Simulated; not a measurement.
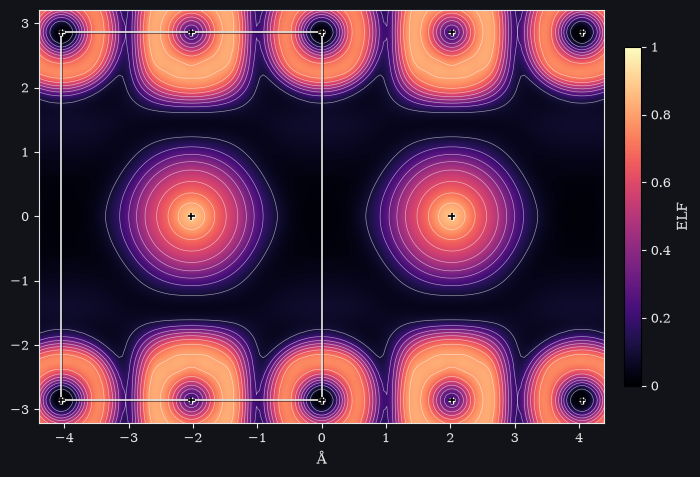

The electron localisation function on a plane through atoms (crosses mark nuclei in the plane).

Theory: DFT PBE, scalar-relativistic, plane waves, PAW.

Candidates:
A. TaAgO₃, a = 4.05 Å, b = 4.05 Å, c = 4.05 Å, α = 90.00°, β = 90.00°, γ = 90.00°. Space group Pm-3m; a structure from a database of computed crystals, not necessarily the ambient phase; computed pressure about −7 GPa in this cell.
B. Cu, a = 2.57 Å, b = 2.57 Å, c = 3.95 Å, α = 90.00°, β = 90.00°, γ = 120.00°. Space group P6₃/mmc; a structure from a database of computed crystals, not necessarily the ambient phase; computed pressure about 11 GPa in this cell; computed without spin polarisation.

Question: Which system is this?

Answer: Candidate A: TaAgO₃ on the (011) plane of the conventional cell, which holds Ta, Ag and O. Ta–O (2.02 Å): the ELF peaks at about 0.80 in the valence shell of O, 0.6 Å from its nucleus, and drops to about 0.20 between the two atoms (no shared electron pair shows on this line). Ag–O (2.86 Å): the ELF is about 0.05 at the midpoint (no shared electron pair shows on this line).

Of two timed runs behind this (PBE single point; inputs of 2 to 5 atoms), the shorter needed 5.7 s of wall time and the longer 13 s, on one thread of Arm Neoverse V2. Launch command: `dft run input.yaml --threads 1 --pin off --max-ram 2048MiB --backend cpu --events-out ev --progress --plain --runs-dir out`. The hosts were shared, so the times are rough. The program was a development build.
